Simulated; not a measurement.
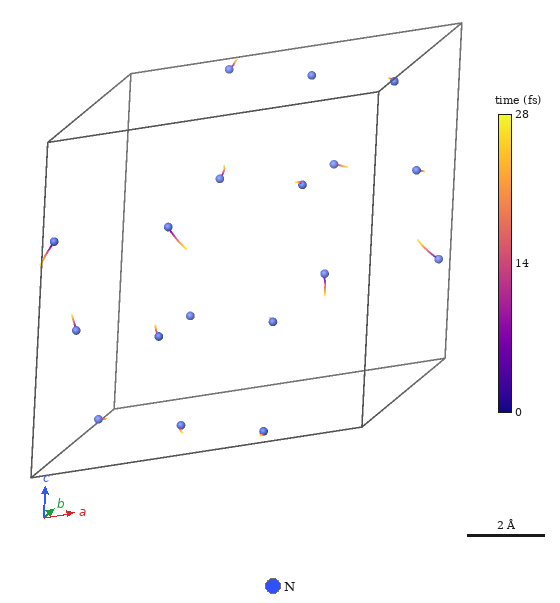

Molecular dynamics of an 18-atom cell of N (set up in P6_3/mmc), 28 fs long. Lines trace each atom's path, coloured by time; spheres stand at the starting positions. Seen slightly off an axis in the simulation cell.

Method: DFT PBEsol, scalar-relativistic, plane waves, PAW. Run with plane-wave cutoff 420 eV; k-point mesh 2 × 2 × 2; Fermi-Dirac smearing 0.103 eV; volume 1.04 times that of the reference cell; Langevin thermostat (NVT); set temperature 1200 K; time step 1 fs; friction 0.005 per fs.

> Describe the motion.

In the second half of the run the atoms are, in the root-mean-square, this far from where they began (common drift taken out): N 0.34 Å. The potential energy sinks well below that of the force-free first frame, so the starting arrangement isn't stable at these settings: the atoms shift into a lower-energy one.

The run took of the order of 9 core-minutes on a shared host.
